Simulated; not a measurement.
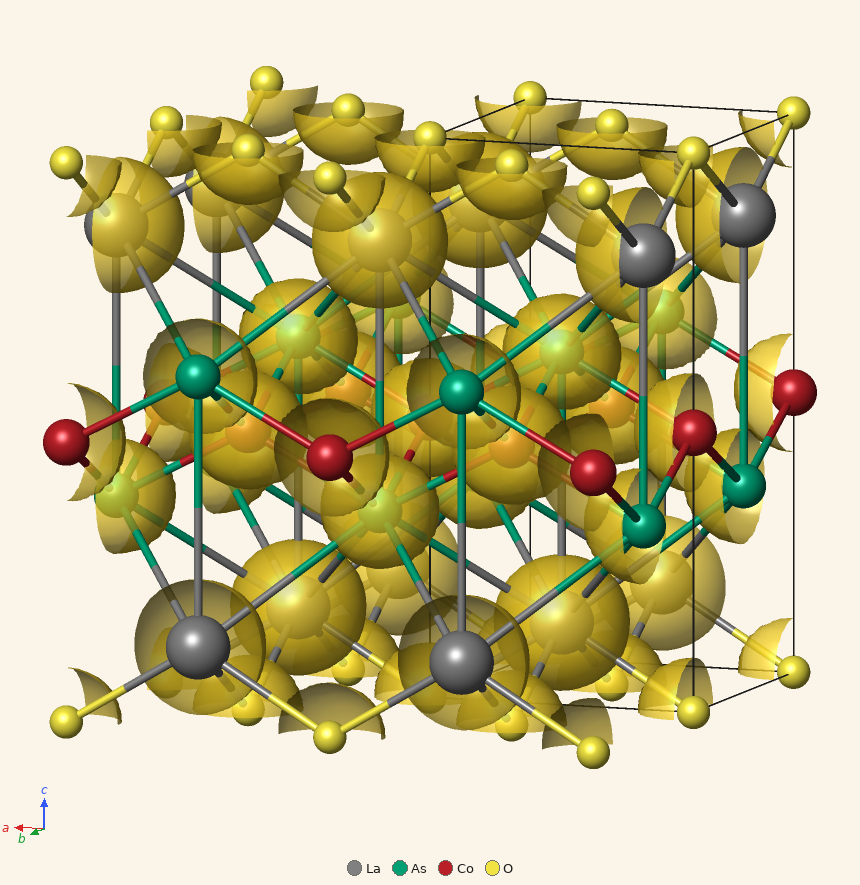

Figure. LaCoAsO. Isosurface of the valence charge density (pseudo) at 0.8 e/Å³ (yellow), seen at an oblique angle. Sticks mark near contacts.

Space group P4/nmm; a structure from a database of computed crystals, not necessarily the ambient phase; not relaxed (largest force 0.6 eV/Å); spin-polarised.

All numbers below come from Kohn-Sham DFT of a periodic cell, PBE, built-in PAW.

The density is the valence pseudo-density of a PAW calculation; it isn't the true density close to the nuclei.

```
La As Co O
1.0
     4.10518    0.00000    0.00000
     0.00000    4.10518    0.00000
     0.00000    0.00000    8.24037
La As Co O
2 2 2 2
Direct
  0.50000 0.00000 0.14739
  0.00000 0.50000 0.85261
  0.50000 0.00000 0.63082
  0.00000 0.50000 0.36918
  0.50000 0.50000 0.50000
  0.00000 0.00000 0.50000
  0.50000 0.50000 0.00000
  0.00000 0.00000 0.00000
```

> What does this surface tell about the bonding?

At this value the density breaks into separate islands; it holds about 70 % of the electrons treated as valence (semicore included). It bridges none of the near contacts. It is pinched off along the shortest Co–As (2.32 Å), La–O (2.39 Å) and La–As (3.43 Å) contacts. On the grid the lowest density along these lines, outside the cores, is 0.54 e/Å³ (Co–As, 2.32 Å), 0.44 e/Å³ (La–O, 2.39 Å) and 0.11 e/Å³ (La–As, 3.43 Å).

> Which magnetic arrangement did the calculation end in?

Parallel moments (a ferromagnetic arrangement) in this solution; site moments Co: +0.6 μB (×2) in one cell of 8 atoms.

> Metal or insulator at this level of theory?

It has no gap at the Fermi level in this calculation; for some compounds with open d or f shells that is a failure of the functional, or of the magnetic order tried, and not a property.

Time and hardware: the PBE single point behind this (8 atoms in its input) took 21 s of wall time on 4 threads of AMD EPYC 7R43 (Zen 3), with a peak memory of 0.88 GiB. Command: `dft run input.yaml --threads 4 --pin off --max-ram 10240MiB --backend cpu --events-out ev --progress --plain --runs-dir out`. The host was shared, so the time is rough. The program was a development build.
